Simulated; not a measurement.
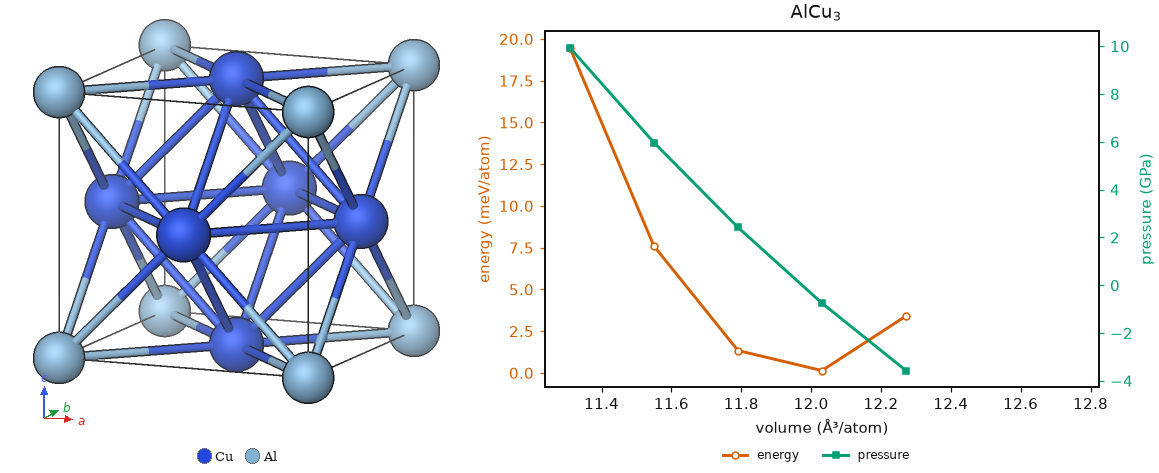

The picture above shows the energy and pressure against volume for AlCu₃, space group Pm-3m (No. 221). The conventional cell is drawn beside the plot.

Cell as given: a = 3.637 Å, b = 3.637 Å, c = 3.637 Å, α = 90.00°, β = 90.00°, γ = 90.00°; 4 atoms.

Method: plane-wave DFT, no spin polarisation; energies at scaled volumes of the given cell, shape and fractions fixed, counted from the fit's minimum, third-order Birch-Murnaghan fit. Level: PBEsol.

- k mesh: 7×7×7
- occupations: Fermi–Dirac
- smearing width: 0.05 eV
- potentials: built-in PAW
- wave cutoff: 420 eV
- density cutoff: 1680 eV

The points at volume 12.51 Å³/atom and 12.75 Å³/atom are left out of the plot. What values does the calculation give there?

| volume (Å³/atom) | energy (meV/atom) | pressure (GPa) |
| --- | --- | --- |
| 12.51 | 10.70 | −6.08 |
| 12.75 | 21.54 | −8.32 |

A run of the PBEsol equation of state behind this (4 atoms in its input) took 11 s on one thread of Intel Xeon at 2.3 GHz. The host was shared with other jobs. The program was a development build.
